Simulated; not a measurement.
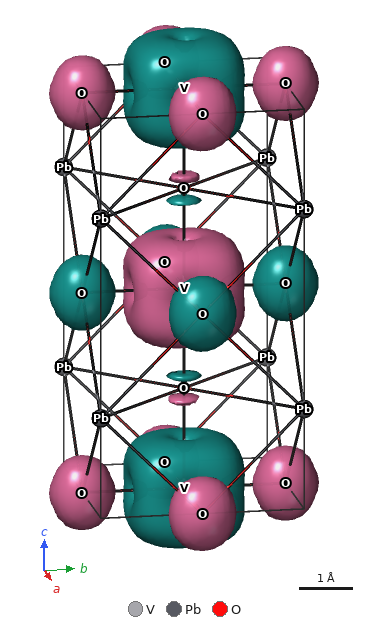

Figure. VPbO₃. Isosurfaces of the magnetisation density (up minus down) at +0.015 (teal) and −0.015 e/Å³ (pink), seen slightly off an axis. Sticks mark near contacts.

Space group Pm-3m (the run itself found P4/mmm); a cell that goes back to a database of computed crystals (as listed there, or changed since), not necessarily the ambient phase; computed pressure about −9 GPa in this cell; spin-polarised.

Computed with DFT r2SCAN, scalar-relativistic, plane waves, PAW.

Core electrons are frozen (PAW), and the valence fields are smoothed inside the atomic spheres.

**Which atoms carry the moments, and with what signs?**

The largest spin moments sit on V: +0.8 μB and −0.8 μB in one cell of 10 atoms, with smaller moments on other sites: O (±0.06 μB): antiferromagnetic in this solution, which needn't be the ground state, with some nearest magnetic neighbours parallel and some opposed. The cell of the calculation (10 atoms) carries 0.0 μB of net spin moment.

Run time: the r2SCAN single point behind this (10 atoms in its input) needed 1.8 min of wall time on one thread of AMD EPYC 7B13 (Zen 3), with a peak memory of 1.1 GiB. The host was shared, so the time is rough. The program was a development build.
